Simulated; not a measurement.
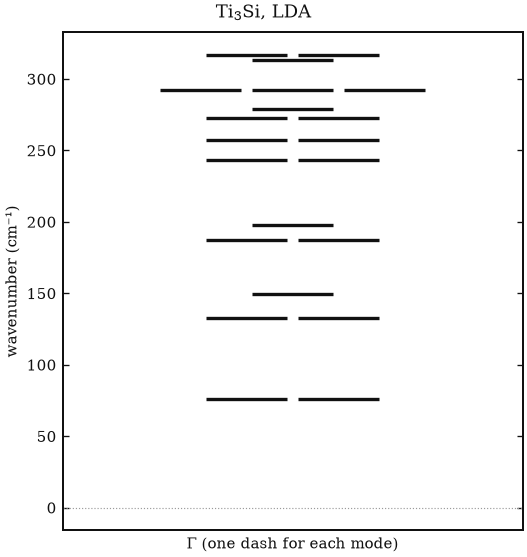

The picture above shows the zone-centre optical phonon frequencies (the three acoustic modes are left out) for Ti₃Si, space group P6_3/mmc (No. 194).

Cell as given: a = 5.554 Å, b = 5.554 Å, c = 4.479 Å, α = 90.00°, β = 90.00°, γ = 120.00°; 8 atoms.

Calculation: harmonic phonon frequencies at the zone centre with atoms at rest in the given cell, without the long-range term of polar modes, the three translations left out, imaginary frequencies are negative; plane waves with PAW datasets, Γ-centred k mesh. Level: LDA, no spin polarisation.

| setting | value |
| --- | --- |
| wave cutoff | 420 eV |
| k mesh | 6×6×8 |
| occupations | Fermi–Dirac |
| smearing width | 0.15 eV |
| volume relative to the relaxed cell | 1.02 |
| phonon method | linear response |

This calculation gives: highest mode 316.8 cm⁻¹ and lowest optical mode 76.4 cm⁻¹.

Now the cell is compressed by 3.9 % in volume, to 14.37 Å³/atom, with its shape relaxed. How do these quantities change?

The highest mode rises from 316.8 to 341.5 cm⁻¹ (+7.8 %) and the lowest optical mode hardly changes (76.4 and 76.3 cm⁻¹). The shift of the highest mode amounts to a Grüneisen parameter of 1.88.

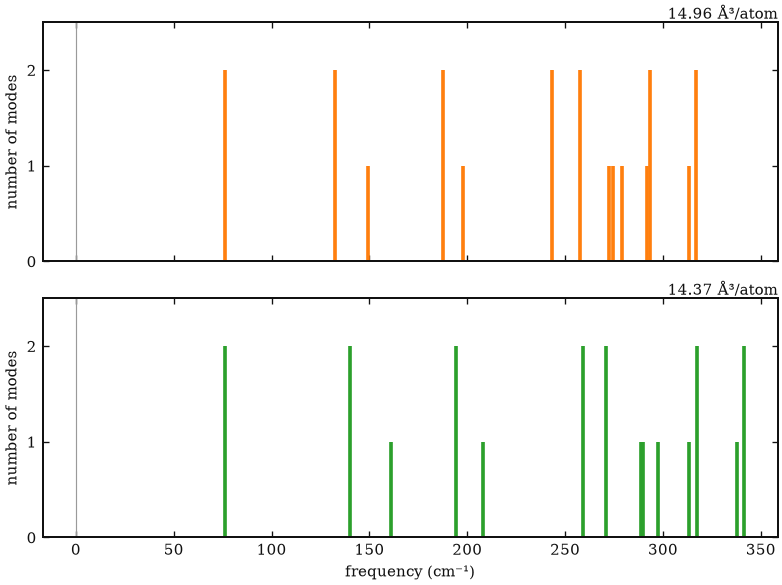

The two results together.

For 14.96 Å³/atom, limits of the calculation: bands taken in; metal sensitive to the k mesh.

For 14.37 Å³/atom, limits of the calculation: metal sensitive to the k mesh.

Cost: of two timed runs behind this (LDA phonon), the shorter needed 2.6 min of wall time and the longer 2.7 min, on 2 threads of AMD EPYC 7R43 (Zen 3). Launch command: `dft run input.yaml --threads 2 --pin off --max-ram 6144MiB --backend cpu --events-out ev --progress --plain --runs-dir out`. The hosts were shared with other jobs. The program was a development build.
